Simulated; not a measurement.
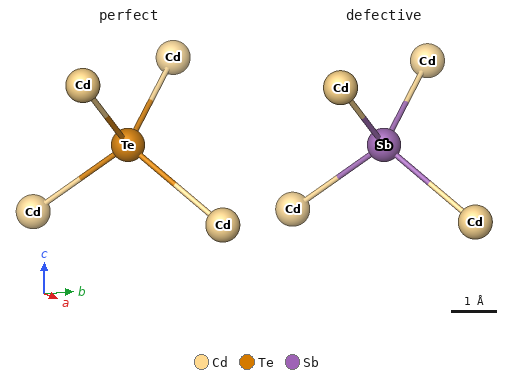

Left: perfect CdTe. Right: the same region with one point defect, after relaxing the atoms in a supercell of 32 sites. A ball-and-stick model of the atoms within 3.8 Å of one point, seen from a free direction.

These are results of an electronic-structure code, DFT PBE, scalar-relativistic, plane waves, PAW, not measurements. (plane-wave cutoff 420 eV; k-point mesh 2 × 2 × 2; occupations gaussian; smearing width 0.01 eV; mesh shifted by (0.5, 0.5, 0.5); no spin polarisation) The cell is small and the k-mesh coarse, so the numbers are rough. A uniform background neutralises the charged cell. The axes drawn are those of the host's conventional cell.

Question: Which defect is it?

Answer: A tellurium atom is replaced by antimony.

The charge state of the cell is −1.

Question: What does the relaxation do around it?

Answer: In the host the Te atom has 4 Cd at 2.87 Å; the Sb atom ends with 4 Cd at 2.76 Å. Of the host's atoms, a cadmium atom moves furthest from its site, by 0.11 Å.

Wall time of the runs with 32 atoms in the input, where recorded: PBE single point, 12 s on 4 threads of Intel Xeon 6975P-C (Granite Rapids); PBE relaxation, 2 min on 4 threads of Intel Xeon Platinum 8259CL (Skylake/Cascade Lake). This isn't a like-for-like benchmark. The machines were shared, and the program was a development build.
